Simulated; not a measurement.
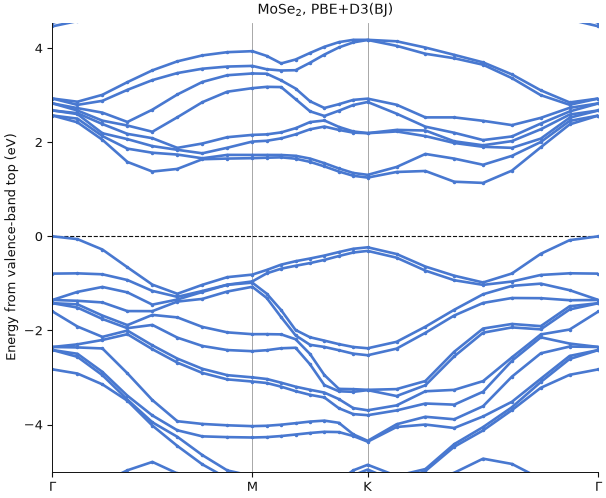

Band structure. Energies are counted from the top of the valence band.

Calculation on MoSe₂ (slab), 6 atoms in the cell, bilayer, upper layer shifted by (0.333, 0.667).

Computed with an electronic-structure code: DFT PBE+D3(BJ), scalar-relativistic, plane waves, PAW, no spin polarisation, 12×12×1 k mesh.

Q: Read off the fundamental gap and say whether it is direct.

A: A semiconductor. The gap along this path is 1.13 eV and indirect, from the valence-band top at Γ to the conduction-band bottom between K and Γ; the smallest direct gap is 1.48 eV, at K.

Q: How many bands meet at the valence-band top?

A: The top valence level at Γ is a single band, not degenerate (spin aside).

Time and hardware: the PBE+D3(BJ) relaxation behind this took 54 s of wall time on 4 threads of Intel Xeon Platinum 8488C (Sapphire Rapids). Shared host; development build.
